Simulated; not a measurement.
**ZrSi$_{2}$: density, localisation and related maps**

```
CELL_PARAMETERS angstrom
0.00000 3.84928 0.00030
0.00000 0.00109 14.37233
3.84928 0.00000 0.00000
ATOMIC_POSITIONS crystal
Zr 0.00000 0.10424 0.25000
Zr 0.50000 0.60424 0.25000
Zr 0.50013 0.39588 0.75000
Zr 0.00013 0.89588 0.75000
Si 0.50001 0.05339 0.75000
Si 0.00001 0.55339 0.75000
Si 0.00012 0.44674 0.25000
Si 0.50012 0.94674 0.25000
Si 0.49989 0.25005 0.25000
Si 0.99989 0.75005 0.25000
Si 0.00024 0.25008 0.75000
Si 0.50024 0.75008 0.75000
```

Space group Cmcm; a cell that goes back to a database of computed crystals (as listed there, or changed since), not necessarily the ambient phase; computed pressure about −8 GPa in this cell.

Method: DFT r2SCAN, scalar-relativistic, plane waves, PAW.

In a PAW calculation such maps are meaningful between the atoms, not at the nuclei.

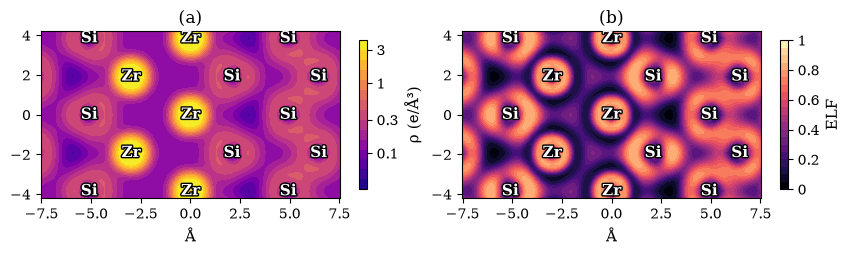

Figure 1. (a) valence charge density (pseudo); (b) electron localisation function on the (100) plane of the conventional cell.

**Describe what can be read from this map.**

- The plane passes through Zr and Si nuclei.
- Si–Si (2.46 Å): the density is about 0.41 e/Å³ at the midpoint; the ELF peaks at about 0.70 between the atoms.
- Zr–Si (2.85 Å): the density is about 0.27 e/Å³ at the midpoint; the ELF peaks at about 0.80 in the valence shell of Si, 1.0 Å from its nucleus, and is about 0.40 at the midpoint.
- Between the atoms the lowest density in this plane is 0.06 e/Å³.
- The features right at Zr lie inside the PAW spheres, where the map follows smoothed inner orbitals and isn't to be read closely.

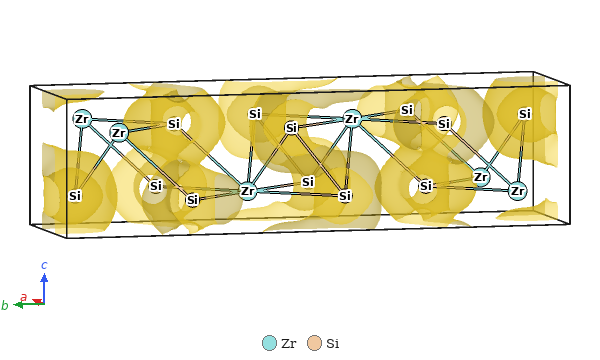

Figure 2. Isosurface of the ELF at 0.65 (yellow), seen at an oblique angle. Only the valence region is drawn (cores and ρ < 0.01 e/Å³ removed). Sticks mark near contacts.

**Describe the localisation domains.**

The surface consists of channels that run through the cell in one direction and sheets that run through the cell in two directions, counted in one cell of 12 atoms. Regions shared between cells count once. Along the contacts the grid gives the following. Zr–Si (2.82 Å): the ELF peaks at about 0.80 in the valence shell of Si, 1.0 Å from its nucleus, and is about 0.35 at the midpoint.

**Does the calculation give a band gap?**

It is gapless in this calculation (a metal or semimetal).

Time and hardware: the r2SCAN cell relaxation behind this (6 atoms in its input) took 38 s on 8 threads of Arm Neoverse V2, with a peak memory of 0.95 GiB. Command: `dft run input.yaml --threads 8 --pin off --max-ram 20480MiB --backend cpu --events-out ev --progress --plain --runs-dir out`. The host was shared with other jobs. The program was a development build.
